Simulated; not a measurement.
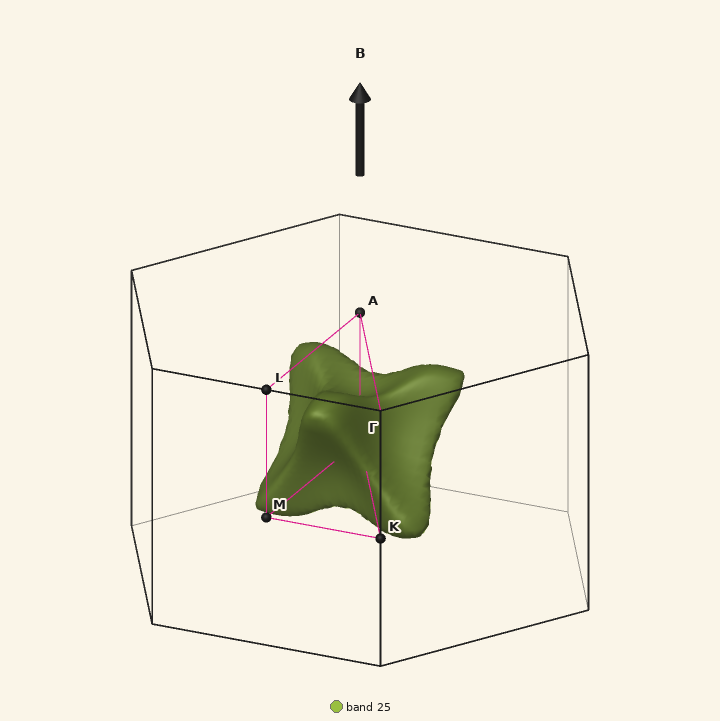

A band of TePtSe in space group P3m1 with a closed pocket at the Fermi level (other bands may have more); the arrow B points along [001]. One band is drawn. The brighter face of a sheet looks towards empty states. Conventional cell: a = 3.91 Å, b = 3.91 Å, c = 5.34 Å, α = 90.00°, β = 90.00°, γ = 120.00°.

Level of theory: DFT PBE, scalar-relativistic, plane waves, PAW; levels and slopes on a dense k mesh at the converged density. No spin polarisation. The levels come from a k mesh of 24×24×16 points. The geometry was not relaxed. The cell comes from a database of computed structures, not from a measurement.

### Estimate the largest cross-section normal to [001], and the quantum-oscillation frequency for a field along [001], of the pocket of band 25 at Γ.

The hole pocket of band 25 at Γ: about 0.27 Å⁻², so F = ħA/2πe ≈ 2.9 kT; it holds 0.086 holes per cell.

Spin-orbit coupling is left out; with Te, Pt and Se it can split, shift or remove sheets. Necks and pockets thinner than about two mesh steps aren't resolved, so separate pockets may in truth be joined.

Run time: the run behind this (3 atoms in its input) needed 1.8 min on one thread of Intel Xeon Platinum 8488C (Sapphire Rapids), with a peak memory of 1.1 GiB. Command: `dft run input.yaml --threads 1 --pin off --max-ram 3072MiB --backend cpu --events-out ev --progress --plain --runs-dir out`. The host was shared with other jobs. The program was a development build.
